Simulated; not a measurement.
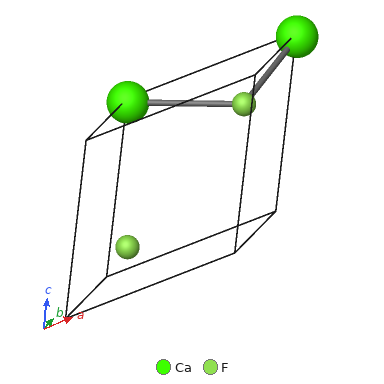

System: CaF₂, space group P1 (No. 1). The picture shows the cell.

Input of the run:
```
crystal:
  lattice:
    - [0.0, 2.731, 2.731]
    - [2.731, 0.0, 2.731]
    - [2.731, 2.731, 0.0]
  atoms:
    - { symbol: Ca, position: [0.011036, -0.015802, -0.021446] }
    - { symbol: F, position: [0.800552, 0.672449, 0.750521] }
    - { symbol: F, position: [0.280538, 0.230901, 0.243595] }
hamiltonian:
  xc: lda
  pseudopotentials: { kind: paw }
kpoints:
  mp_grid: { grid: [6, 6, 6] }
scf:
  occupations: { method: fixed }
phonons:
  method: dfpt
  dielectric: true
  rigid_motions: translations
```

Launched with:
```bash
dft run input.yaml --threads 2 --pin off --max-ram 5632MiB --backend cpu --events-out ev --progress --plain --runs-dir out
```

Method: Born effective charges by linear response at the zone centre, in units of the proton charge, Cartesian axes of the given cell; plane-wave DFT, no spin polarisation. Level: LDA.

k mesh 6×6×6; occupations fixed; potentials built-in PAW; wave cutoff 420 eV; density cutoff 1680 eV; program settings xc grid level 2, xc grid task dfpt_response.

Describe the result: the mean Born effective charge of each atom. The cases: Ca; F 1; F 2.

The largest in size is that of Ca, 2.37 e, and the charges add up to 0.00 e. The diagonal components of each atom differ by at most 0.04 e.

```
atom  mean Born effective charge (e)  Born charge xx (e)  Born charge zz (e)
  Ca                            2.37               2.373               2.380
 F 1                           -1.19              -1.190              -1.196
 F 2                           -1.18              -1.183              -1.184
```

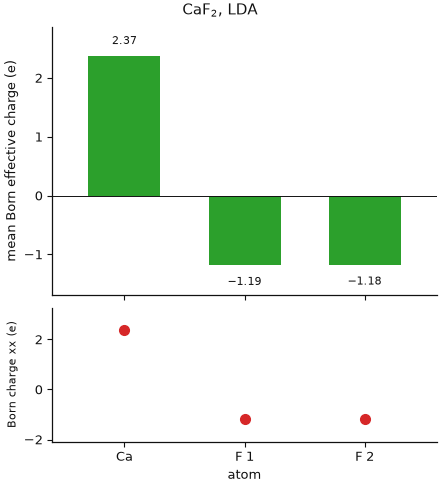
